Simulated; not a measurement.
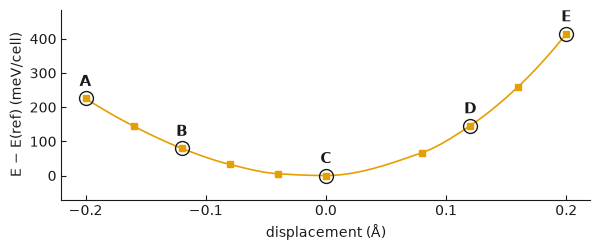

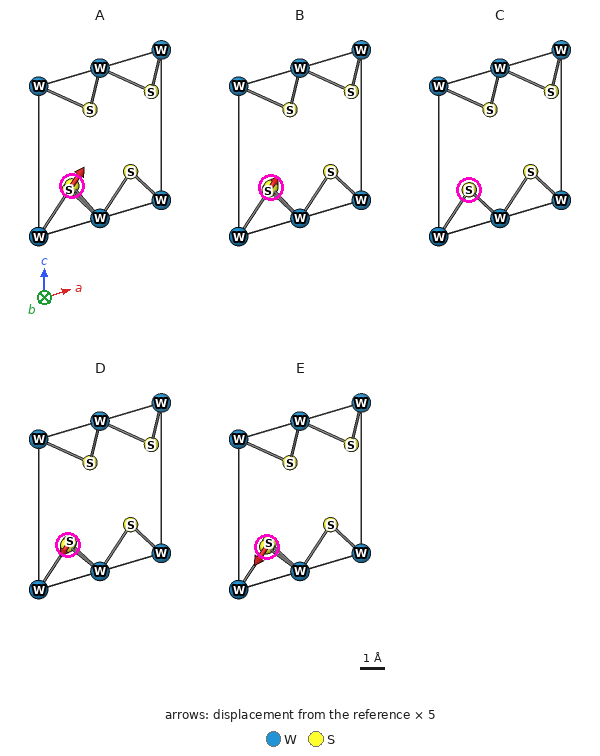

A scan of a crystal of WS₂ (R3m): an S atom (one in each cell of 12 atoms) is moved towards the nearest copy of atom 2 (W) at 2.391 Å, all else fixed. The lettered frames are marked on the plot. The picture is a ball-and-stick view of the cell of the calculation, seen along the b axis. The ringed atoms are those of the scanned coordinate. Red arrows: displacements from the reference.

Level of theory: DFT r2SCAN, scalar-relativistic, plane waves, PAW. (plane-wave cutoff 500 eV; k-point mesh 6 × 6 × 6; occupations gaussian; smearing width 0.05 eV; no spin polarisation). Energies (free energies at the smearing named) are counted from the cell as listed in its source, which wasn't relaxed.

**Read off the main features of the energy profile.**

Of the computed points the lowest is at the displacement 0.00 Å, 0 meV/cell. A fit over the points gives a curvature at zero of about 16 eV/Å². The well is lopsided: at ±0.20 Å the energy is 1.8 times higher on the positive side. At the highest point the shortest interatomic distance is 2.19 Å, against 2.39 Å in the reference. The distortion takes the space group from R3m to Cm.

Limits of the set-up: without a dispersion correction the spacing of layers or molecules that only dispersion holds together is unreliable.

Timing: 10 of the runs behind this (r2SCAN single point; inputs of 12 atoms) took 83 s to 3.2 min of wall time each (median 2.3 min), on 2 threads of Arm Neoverse N1. Launch command: `dft run input.yaml --threads 2 --pin off --max-ram 5120MiB --backend cpu --events-out ev --progress --plain --runs-dir out`. The hosts were shared, and the program was a development build.
